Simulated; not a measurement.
Given this structure:

```
Zr Ga
1.0
     3.97100    0.00000    0.00000
     0.00000    3.97100    0.00000
     0.00000    0.00000    8.72900
Zr Ga
2 6
Direct
  0.00000 0.00000 0.00000
  0.50000 0.50000 0.50000
  0.50000 0.50000 0.00000
  0.00000 0.50000 0.25000
  0.50000 0.00000 0.25000
  0.00000 0.00000 0.50000
  0.50000 0.00000 0.75000
  0.00000 0.50000 0.75000
```

### Give a crystallographic description of this input.

It has the composition ZrGa₃. It belongs to space group I4/mmm (No. 139) and has a body-centred tetragonal lattice. In the cell are 2 Zr, 6 Ga, which makes 2 formula units.

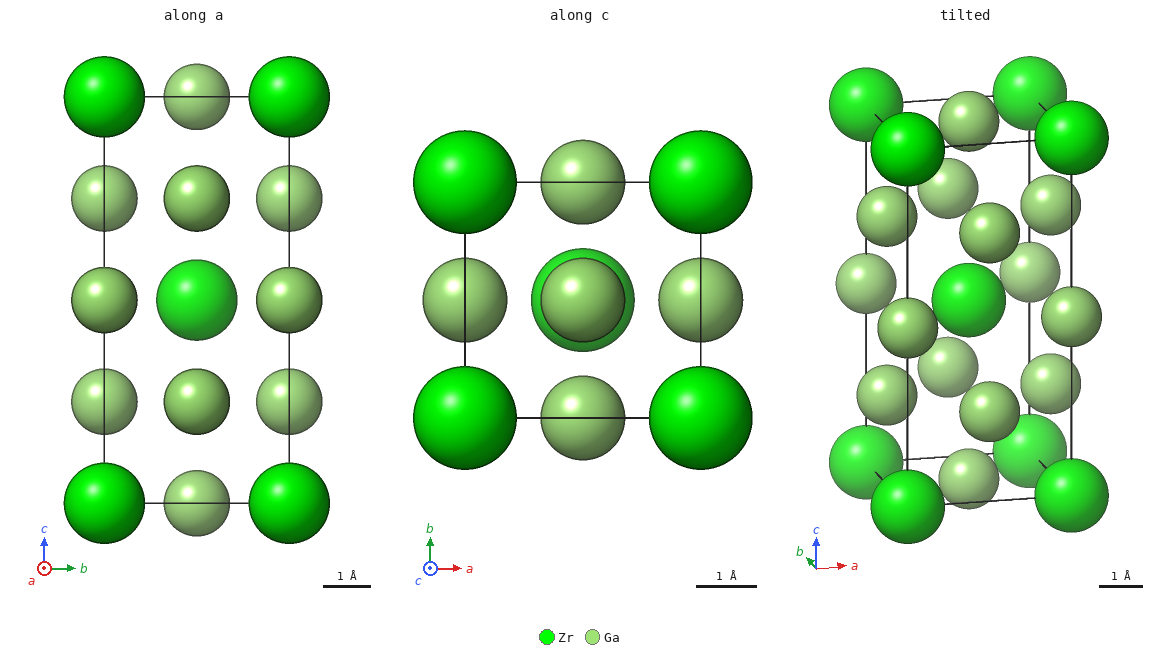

Drawn in the spheres-only manner and seen along the a axis, along the c axis and slightly off an axis. The conventional unit cell is drawn as a box.

The initial geometry was a structure as deposited in the Crystallography Open Database. Earlier steps of the study may have refined or changed the cell and positions. The program was used for an electronic-structure calculation on it.

Run time: the PBE single point behind this (4 atoms in its input) needed 4.9 s of wall time on one thread of Arm Neoverse V2, with a peak memory of 0.37 GiB. The host was shared with other jobs. The program was a development build.
